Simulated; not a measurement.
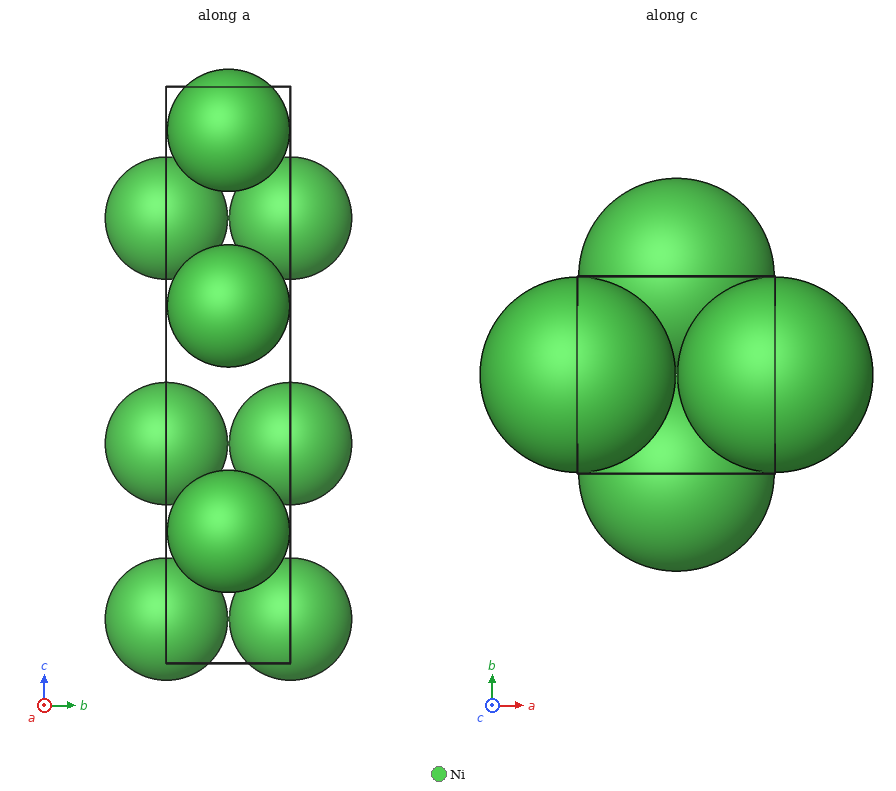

This space-filling model is shown along the a axis and along the c axis. The frame is the conventional unit cell; atoms at its boundary are shown with their periodic copies.

Ni, space group P4/nmm (No. 129), a = 2.49 Å, b = 2.49 Å, c = 11.56 Å, α = 90.00°, β = 90.00°, γ = 90.00°.

Level of theory and settings: DFT PBE, scalar-relativistic, plane waves, PAW, plane waves to 420 eV, k-points about 0.11 Å⁻¹ apart, Gaussian smearing of 0.15 eV, collinear spins. The state is ferromagnetic, in a cell of 6 atoms.

What does the calculation say: metal or gapped?

No gap: in this calculation bands cross the Fermi level.

What is the pressure at this volume?

The computed pressure is -5.3 GPa (stretched: it would shrink). The stress isn't hydrostatic: its largest component is 7.9 GPa in size.

The cell started as a structure as deposited in the Crystallography Open Database. The crystal was then opened or pressed together across a cut. The program was used for an electronic-structure calculation on it.

At this level of theory the run's own cell isn't at rest (stretched, at -5 GPa and forces up to 0.7 eV/Å), so its distances can differ from those at equilibrium, the more so the softer the solid, and its magnetic state may change on relaxation.

The PBE single point behind this (6 atoms in its input) took 2.9 min of wall time on 2 threads of Intel Xeon Platinum 8375C (Ice Lake), with a peak memory of 2.1 GiB. Launch command: `dft run input.yaml --threads 2 --pin off --max-ram 5120MiB --backend cpu --events-out ev --progress --plain --runs-dir out`. The host was shared, so the time is rough. The program was a development build.
